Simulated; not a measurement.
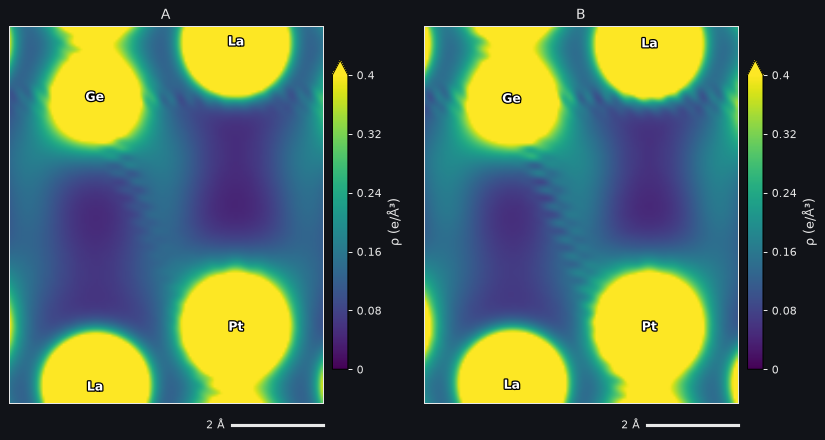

LaGePt. The valence pseudo-density of two cells that differ in size and shape, on the (001) plane of each (indices in the axes of the calculation cell), at one length scale and on one colour scale; one has 23.1 and the other 24.4 Å³ an atom.

All numbers below come from DFT r2SCAN, scalar-relativistic, plane waves, PAW.

Core electrons are frozen (PAW), and the valence fields are smoothed inside the atomic spheres.

The larger cell:

```yaml
crystal:
  lattice:
    - [-4.39168, 4.39168, 0.00000]
    - [2.19584, -2.19584, 7.60304]
    - [0.00000, 4.39168, 0.00000]
  atoms:
    - { symbol: La, position: [0.99910, 0.99820, 0.50000] }
    - { symbol: La, position: [0.74910, 0.49820, 0.00000] }
    - { symbol: Ge, position: [0.41889, 0.83777, 0.50000] }
    - { symbol: Ge, position: [0.16889, 0.33777, 0.00000] }
    - { symbol: Pt, position: [0.58601, 0.17203, 0.50000] }
    - { symbol: Pt, position: [0.33601, 0.67203, 0.00000] }
```

The smaller cell: a = 6.064 Å, b = 8.111 Å, c = 4.288 Å, α = 105.33°, β = 45.00°, γ = 111.95°.

Question: Which is the denser cell? Describe the effect of the change.

Answer: Panel B is the smaller cell, by 6 % in volume. From the larger cell to the smaller, one La–Pt contact goes from 3.37 to 3.29 Å, and the density at its midpoint from 0.15 to 0.17 e/Å³; La–Ge goes from 3.34 to 3.27 Å, and the density at its midpoint from 0.13 to 0.14 e/Å³; the pressure goes from −5 to 0.0 GPa.

Wall times with 6 atoms in the input: r2SCAN fixed-volume relaxation, 5.2 min; r2SCAN cell relaxation, 6.6 min. They ran on 4 threads of AMD EPYC 7R43 (Zen 3). Launch command: `dft run input.yaml --threads 4 --pin off --max-ram 10240MiB --backend cpu --events-out ev --progress --plain --runs-dir out`. Each time covers all that its run computed. The hosts were shared with other jobs. The program was a development build.
